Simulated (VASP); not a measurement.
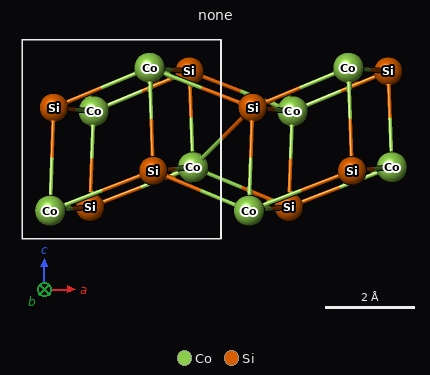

A crystal of CoSi (set up in P2_13), relaxed (cell and atoms) with several dispersion corrections. The picture shows the result with none. The picture is a ball-and-stick view of the cell of the calculation, repeated 2 × 1 × 1 with one cell outlined, seen along the b axis.

Computed with VASP 6.6.1: BLYP, VASP PAW PBE potentials, recommended. Set-up: plane-wave cutoff 600 eV; k-point mesh 5 × 5 × 5; occupations fermi-dirac; smearing width 0.05 eV; collinear spin.

| dispersion correction | volume (Å³/atom) | a (Å) |
| --- | --- | --- |
| D3(BJ) | ? | ? |
| none | 11.432 | 4.505 |
| D3 | 10.742 | 4.413 |
| D4 | 10.656 | 4.401 |

**One row is withheld. What does the calculation give there?**

With D3(BJ) the volume is the smallest of the series, below D4 (10.656). The calculation gives 10.514 Å³/atom (a = 4.382 Å). In order of volume: D3(BJ) < D4 < D3 < none; the spread is 8.7 %.

Wall-clock times with 8 atoms in the input: BLYP+D3 cell relaxation, 4 min; BLYP cell relaxation, 4.1 min; BLYP+D4 cell relaxation, 6.2 min; BLYP+D3(BJ) cell relaxation, 6.5 min. They ran on one MPI rank of Intel Xeon 6975P-C (Granite Rapids). This isn't a like-for-like benchmark. The hosts were shared with other jobs.
